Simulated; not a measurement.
System: Ti, space group P6/mmm (No. 191).

The given structure:
```xyz
3
Lattice="4.5153 0.0000 0.0000 -2.2576 3.9104 0.0000 0.0000 0.0000 2.7988" Properties=species:S:1:pos:R:3 pbc="T T T"
Ti    0.0000    0.0000    0.0000
Ti    0.0000    2.6069    1.3994
Ti    2.2576    1.3035    1.3994
```

Computed with an electronic-structure code: homogeneous strain of a crystal along one Voigt pattern with engineering shear, fractional coordinates fixed, by plane-wave density functional theory with PAW datasets, free energies less that of the undisturbed cell; scalar-relativistic. Level: PBEsol, no spin polarisation.

wave cutoff 420 eV; k mesh 12×12×18; occupations Gaussian; smearing width 0.15 eV; k shift (0, 0, 0) (mesh steps); start relaxed; strain pattern (1, -1, 0, 0, 0, 0) (xx yy zz yz xz xy with engineering shear).

Describe the result: the energy change and tensile stress summed over the strain pattern against strain. The strain takes the values −0.0200, −0.0150, −0.0100, −0.0050, 0.0000, 0.0050, 0.0100, 0.0150, 0.0175, 0.0200.

The energy rises on both sides of the starting structure, which is therefore the lowest of these points. The energy change is 4.85 meV/atom at strain −0.0200 and 4.84 meV/atom at 0.0200; the lowest computed point is at strain 0.0000 (0.00 meV/atom). The tensile stress summed over the strain pattern rises from −4.676 GPa at strain −0.0200 to 4.643 GPa at 0.0200, and changes sign near 0.0000. The slope of tensile stress is 238 GPa.

```tsv
strain	energy change (meV/atom)	tensile stress summed over the strain pattern (GPa)
-0.0200	4.85	-4.676
-0.0150	2.74	-3.531
-0.0100	1.22	-2.369
-0.0050	0.31	-1.190
0.0000	0.00	0.000
0.0050	0.31	1.191
0.0100	1.22	2.367
0.0150	2.74	3.519
0.0175	3.71	4.085
0.0200	4.84	4.643
```

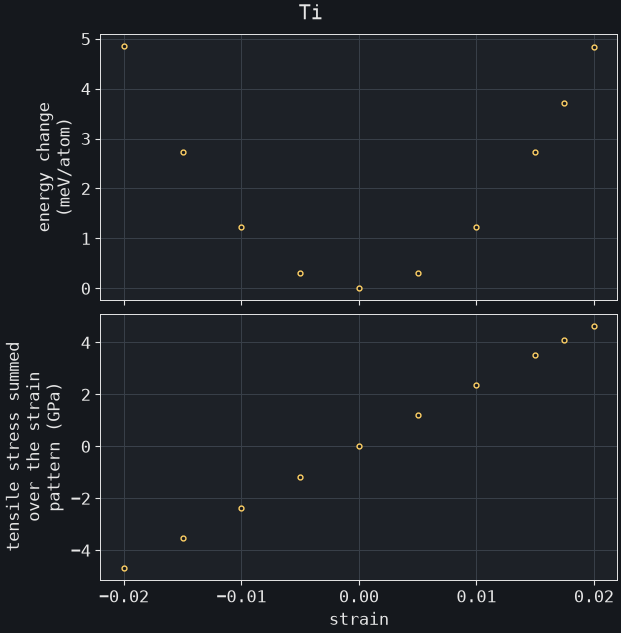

Run times: 10 of the runs behind this (PBEsol single point; inputs of 3 atoms) took 12 to 22 s of wall time each (median 16 s), on one thread of Intel Xeon Platinum 8488C (Sapphire Rapids). Launch command: `dft run input.yaml --threads 1 --pin off --max-ram 2560MiB --backend cpu --events-out ev --progress --plain --runs-dir out`. The hosts were shared with other jobs. The program was a development build.
